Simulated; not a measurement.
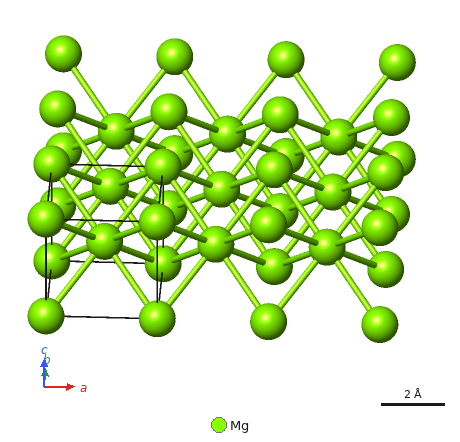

The starting point is a symmetric starting cell of Mg. The picture is a ball-and-stick view of the conventional cell (2 times the calculation's cell), repeated 3 × 3 × 1 with one cell outlined, seen from a free direction. Lengths and directions refer to the drawn axes.

Theory: DFT PBE, scalar-relativistic, plane waves, PAW. Set-up: plane-wave cutoff 420 eV; k-point mesh 16 × 16 × 16; occupations gaussian; smearing width 0.1 eV; no spin polarisation.

Change: All lengths are scaled by +4.7 % (volume +14.9 %), the atoms keeping their fractional coordinates. No relaxation follows. The starting cell wasn't computed here and needn't be at equilibrium, so the pressure needn't be due to the change alone.

Input
```yaml
crystal:
  lattice:
    - [-1.856687168, 1.856687168, 1.856687168]
    - [1.856687168, -1.856687168, 1.856687168]
    - [1.856687168, 1.856687168, -1.856687168]
  atoms:
    - { symbol: Mg, position: [0.0, 0.0, 0.0] }
basis:
  ecutwfc: 420
kpoints:
  mp_grid: { grid: [16, 16, 16] }
hamiltonian:
  xc: pbe
scf:
  occupations: { method: gaussian, width: 0.1 }
output:
  forces: true
  stress: true
  eigenvalues: true
  populations: true
```

Command:
```bash
dft run input.yaml --threads 1 --pin off --max-ram 1331MiB --backend cpu --events-out ev --progress --plain --runs-dir out
```

### What does the calculation give for the changed structure?

The pressure is −3.0 GPa (not all of it need come from the change, since the unchanged cell can be under pressure at this level too). All forces vanish by symmetry. Among the bonded contacts that change: Mg–Mg 3.071 → 3.216 Å. The space group stays Im-3m (No. 229).

Drawn alike, the variant:

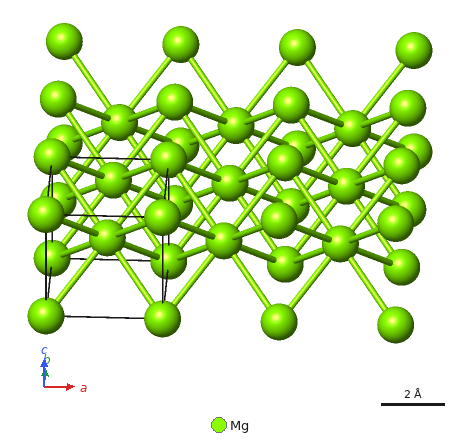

Timing: the PBE single point behind this took 2.6 s (wall time) on one thread (processor not recorded). The program was a development build.
